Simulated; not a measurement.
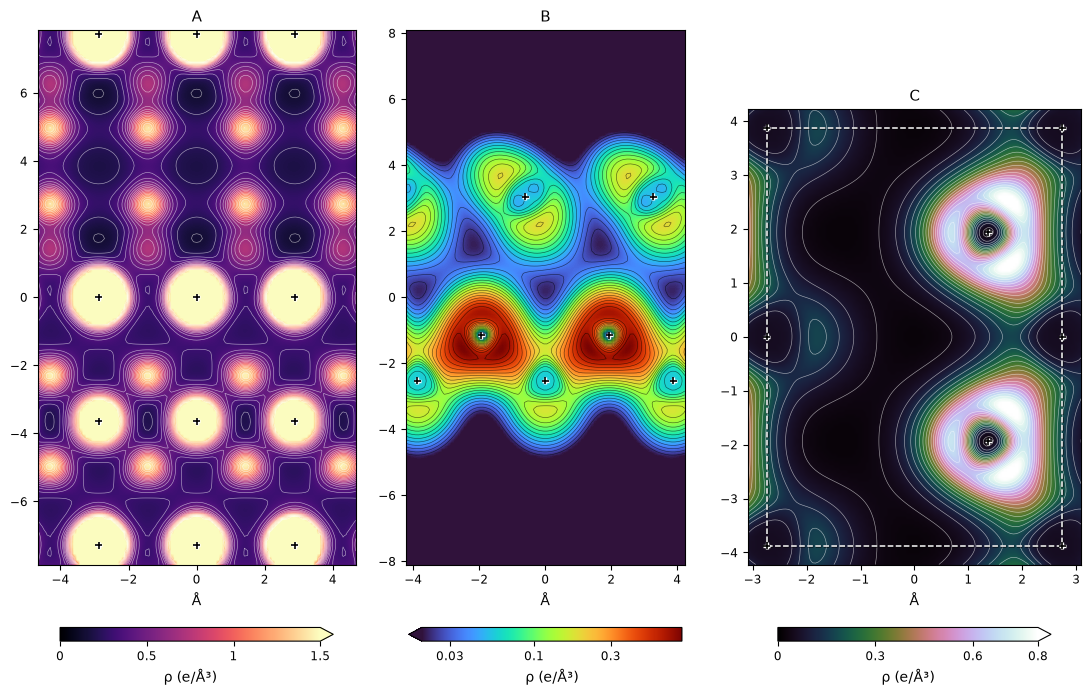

The valence electron density of 3 systems, each on a plane through atoms (crosses mark nuclei in the plane).

The calculation used an electronic-structure code, DFT r2SCAN, scalar-relativistic, plane waves, PAW.

System 1: AlP, the (011) plane of the conventional cell. Space group F-43m.

```
Al P
1.0
     5.47852    0.00000    0.00000
     0.00000    0.00000   -5.47852
     0.00000    5.47852    0.00000
Al P
4 4
Direct
  0.50000 0.50000 0.00000
  0.00000 0.50000 0.50000
  0.00000 0.00000 0.00000
  0.50000 0.00000 0.50000
  0.75000 0.75000 0.25000
  0.25000 0.75000 0.75000
  0.25000 0.25000 0.25000
  0.75000 0.25000 0.75000
```

System 2: Al₃P₃O₂ (slab), the (100) plane of the calculation cell, a cut from vacuum to vacuum. Relaxed with some atoms or directions held in place (force components of up to 0.3 eV/Å remain); the program warned that a starting moment wasn't kept; spin-polarised.

```yaml
crystal:
  lattice:
    - [3.87390, 0.00000, 0.00000]
    - [0.00000, 3.87390, 0.00000]
    - [0.00000, 0.00000, 26.49815]
  atoms:
    - { symbol: P, position: [0.00000, 0.50000, 0.32078] }
    - { symbol: Al, position: [0.50000, 0.50000, 0.37246] }
    - { symbol: P, position: [0.50000, 0.00000, 0.42415] }
    - { symbol: Al, position: [0.99997, 0.01055, 0.47603] }
    - { symbol: P, position: [0.99999, 0.51173, 0.52757] }
    - { symbol: Al, position: [0.50025, 0.34486, 0.58271] }
    - { symbol: O, position: [0.18111, 0.08293, 0.61515] }
    - { symbol: O, position: [0.81964, 0.08297, 0.61514] }
```

System 3: Mo₂N, the (100) plane of the conventional cell. Space group R-3m; a cell that goes back to a database of computed crystals (as listed there, or changed since), not necessarily the ambient phase; computed without spin polarisation.

```
Mo N
1.0
     2.88156    0.00000    0.00000
    -1.44078    2.49551    0.00000
     0.00000    0.00000   15.00629
Mo N
6 3
Direct
  0.00000 0.00000 0.24289
  0.66667 0.33333 0.57622
  0.33333 0.66667 0.90956
  0.66667 0.33333 0.09044
  0.33333 0.66667 0.42378
  0.00000 0.00000 0.75711
  0.00000 0.00000 0.00000
  0.66667 0.33333 0.33333
  0.33333 0.66667 0.66667
```

**Which map belongs to which system?**

Panel A is system 3, Mo₂N: the plane holds Mo and N. Mo–Mo (2.88 Å): ρ at the midpoint is about 0.3 e/Å³. Panel B is system 2, Al₃P₃O₂: the plane holds Al and P. Al–P (2.37 Å): the density is about 0.51 e/Å³ at the midpoint. Panel C is system 1, AlP: the plane holds Al and P. Al–P (2.37 Å): ρ is about 0.53 e/Å³ halfway.

Wall time of the runs: r2SCAN cell relaxation (2 atoms), 7.1 s on 2 threads of Intel Xeon Platinum 8259CL (Skylake/Cascade Lake); r2SCAN single point (3 atoms), 68 s on one thread of Intel Xeon 6975P-C (Granite Rapids); r2SCAN relaxation (8 atoms), 10 min on 4 threads of Intel Xeon 6975P-C (Granite Rapids). Launch command of the longest: `dft run input.yaml --threads 4 --pin off --max-ram 10240MiB --backend cpu --events-out ev --progress --plain --runs-dir out`. This isn't a like-for-like benchmark. The hosts were shared, so the times are rough. The program was a development build.
